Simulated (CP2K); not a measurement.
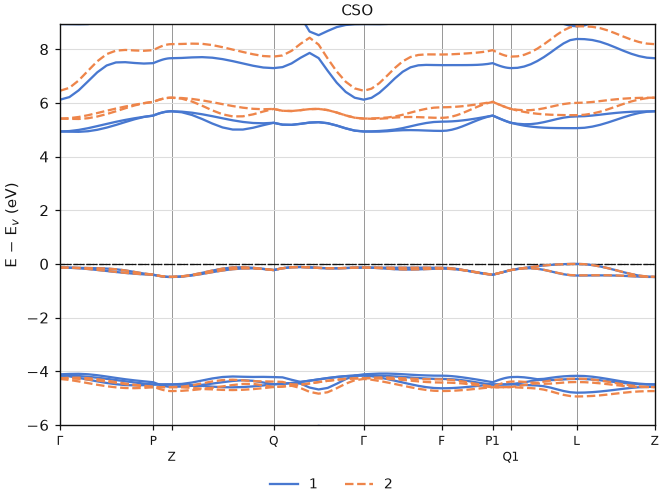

Band structures of CSO, space group R3m (No. 160), 3 atoms in the primitive cell (a = 6.588 Å, c = 6.071 Å (hexagonal axes)), by two methods on the same cell. Each is counted from its own valence-band top.

Question: Which curve is which? The methods: PBEsol, r2SCAN.

Answer: 1 is PBEsol; 2 is r2SCAN. PBEsol gives a gap of 4.92 eV along the path and r2SCAN gives a gap of 5.40 eV along the path.

Settings. PBEsol: POTENTIAL_UZH S GTH-PBE-q6, O GTH-PBE-q6, C GTH-PBE-q4; TZVP-MOLOPT-PBE-GTH basis, no spin polarisation, no spin-orbit coupling, 7×7×7 k mesh, Fermi-Dirac smearing of 0.026 eV (CP2K). r2SCAN: POTENTIAL_UZH S GTH-SCAN-q6, O GTH-SCAN-q6, C GTH-SCAN-q4; TZVP-MOLOPT-SCAN-GTH basis, no spin polarisation, no spin-orbit coupling, 7×7×7 k mesh, Fermi-Dirac smearing of 0.1 eV (CP2K).

In reduced coordinates of the cell that was run, P is (0.428, −0.572, 0.428), Z is (0.5, −0.5, 0.5), Q is (0.355, 0.355, 0.355), F is (0.5, −0.5, 0), P1 is (0.572, −0.428, −0.428), Q1 is (0.645, −0.355, −0.355) and L is (0.5, 0, 0). The basis of atomic orbitals isn't converged, which shifts gaps and empty levels. LDA, GGA and most meta-GGA functionals understate gaps. The cell comes from a database of computed structures, and whether it is the stable form of this composition wasn't checked. PBEsol: the potentials were made for another functional.

Wall-clock times with 3 atoms in the input: PBEsol band structure, 29 s; r2SCAN band structure, 58 s. They ran on one thread of AMD EPYC 7R43 (Zen 3). Launch command: `OMP_NUM_THREADS=1 cp2k.psmp -i cso_bands.inp -o cso_bands.out`. The times give a sense of scale, and aren't a controlled comparison. The hosts were shared with other jobs.
